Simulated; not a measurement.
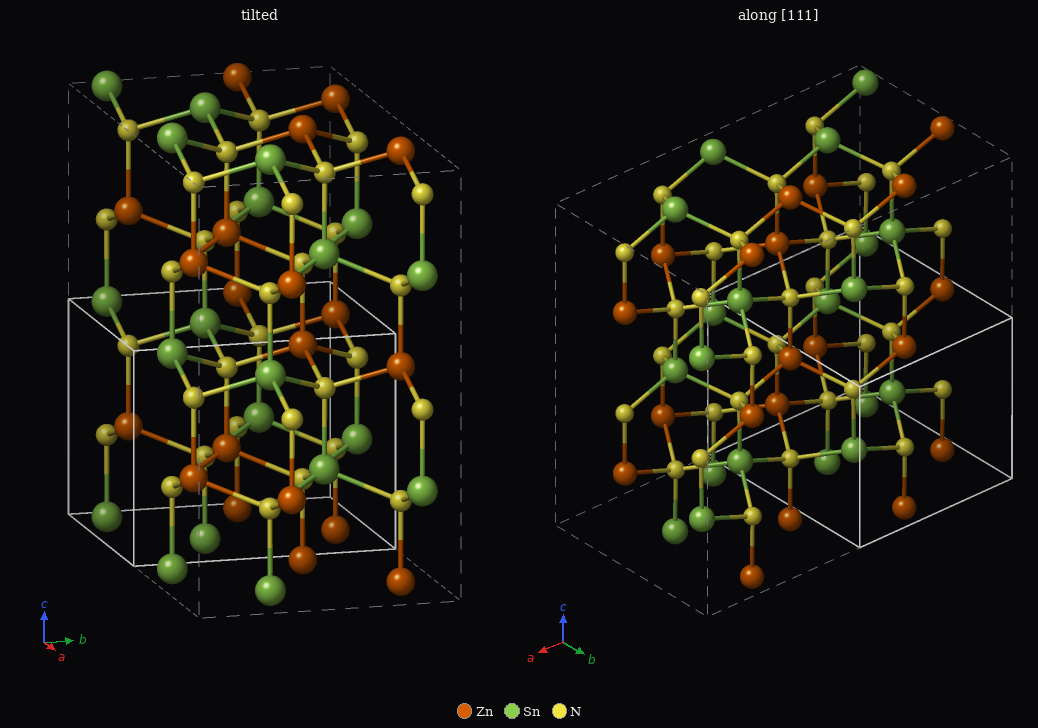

The crystal in a ball-and-stick representation, seen slightly off an axis and along [111]. One conventional unit cell is drawn solid; the view covers 2×1×2 cells. Cell: a = 5.847 Å, b = 6.733 Å, c = 5.473 Å, α = 90.00°, β = 90.00°, γ = 90.00°.

The compound is ZnSnN₂. Symmetry: Pna2_1 (No. 33), primitive orthorhombic lattice. Content of the cell: 4 Zn, 4 Sn, 8 N (Z = 4). The neighbours of Zn are four N in a tetrahedral arrangement at about 2.0 Å. About every Sn there are four N in a tetrahedral arrangement at about 2.1 Å. Each N has two Zn and two Sn in a tetrahedral arrangement (about 2.1 Å to Zn, 2.1 Å to Sn). The bonds build a three-dimensional framework.

Starting structure: a structure listed in the Materials Project. Earlier steps of the study may have refined or changed the cell and positions. A calculation with the program used it as input.

At this level of theory the cell isn't at rest (compressed, at 5 GPa), so its distances can differ from those at equilibrium, the more so the softer the solid.

The run behind this (16 atoms in its input) needed 9.6 s of wall time on one NVIDIA H100 GPU, with 2 threads of AMD EPYC 7R13 (Zen 3). The host was shared with other jobs. The program was a development build.
